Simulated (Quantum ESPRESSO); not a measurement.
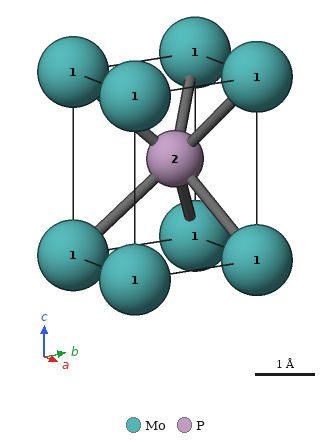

The starting structure (ball-and-stick view of the cell of the calculation, seen slightly off an axis; atoms are numbered from 1 in the order of the input). An atom can appear more than once, as a periodic image.

**MoP: geometry relaxation**

MoP (2 atoms in the cell), computed with Kohn-Sham DFT of a periodic cell, PBE with D3, spin-orbit coupling, PseudoDojo 0.4 FR PBE stringent, no spin polarisation (Quantum ESPRESSO 7.5).

The structure derives from an entry of the Crystallography Open Database.

### Input
```python
import numpy as np
from ase.calculators.espresso import Espresso, EspressoProfile
from ase import Atoms

atoms = Atoms(['Mo', 'P'],
              cell=[[3.223, 0.0, 0.0], [-1.6115, 2.7911998764, 0.0], [0.0, 0.0, 3.191]],
              scaled_positions=[[0.0, 0.0, 0.0], [0.3333333333, 0.6666666667, 0.5]],
              pbc=True)

input_data = {
    'control': {'calculation': 'scf', 'prefix': 'pwscf', 'outdir': './tmp', 'tprnfor': True, 'tstress': True, 'disk_io': 'low'},
    'system': {'ecutwfc': 80.0, 'nbnd': 32, 'occupations': 'smearing', 'smearing': 'fd', 'degauss': 0.00367493, 'noncolin': True, 'lspinorb': True, 'vdw_corr': 'grimme-d3', 'dftd3_version': 3},
    'electrons': {'conv_thr': 4e-10, 'electron_maxstep': 120, 'mixing_beta': 0.5},
}
pseudopotentials = {'P': 'P.upf', 'Mo': 'Mo.upf'}
profile = EspressoProfile(command='pw.x', pseudo_dir='pseudo')
dft = Espresso(profile=profile, input_data=input_data, pseudopotentials=pseudopotentials, kpts=(4, 4, 3), koffset=(0, 0, 0))
atoms.calc = dft

from ase.optimize import LBFGS
done = LBFGS(atoms, trajectory='opt.traj').run(fmax=0.02, steps=30)
print('converged', done)
print(f'energy {atoms.get_potential_energy():.8f} eV')
print('forces (eV/A)')
print(np.round(atoms.get_forces(), 6))
print('stress (eV/A^3, Voigt)')
print(np.round(atoms.get_stress(), 8))
print(f'Fermi level {dft.get_fermi_level():.4f} eV')
```

Run on 1 thread of Intel Xeon @ 2.80GHz (Skylake/Cascade Lake), 24 GiB of memory available, shared host.

Launched with:
```bash
OMP_NUM_THREADS=1 python run.py
```

### Log
```
Step          Energy          fmax
LBFGS:    0    -2102.646930        0.000000
converged True
energy -2102.64692968 eV
forces (eV/A)
[[-0. -0.  0.]
 [ 0.  0.  0.]]
stress (eV/A^3, Voigt)
[-0.00981602 -0.00981602  0.01976242 -0.         -0.          0.        ]
Fermi level 17.1989 eV
```

### Key numbers

```json
{"quantity": "outcome", "value": "converged"}
{"quantity": "space group (tolerance 0.01 Å)", "value": "P-6m2 (187)"}
{"quantity": "electrons treated", "value": "19"}
{"quantity": "free energy", "value": "−2102.6471 eV"}
{"quantity": "Fermi energy", "value": "17.199 eV"}
{"quantity": "gap on the k-point mesh", "value": "none (metallic)"}
{"quantity": "pressure", "value": "−0.01 GPa"}
{"quantity": "final volume", "value": "28.71 Å³"}
{"quantity": "largest force (length of the vector)", "value": "under 0.001 eV/Å"}
{"quantity": "wall time", "value": "22 s"}
{"quantity": "peak memory", "value": "0.11 GiB"}
```

### Remarks

Settings chosen away from the usual ones: k set to [4, 4, 3] (from [6, 6, 4]). Points of doubt noted for this run: coarse mesh. The k-point mesh is coarse for a cell of this size, so the results may not be converged.
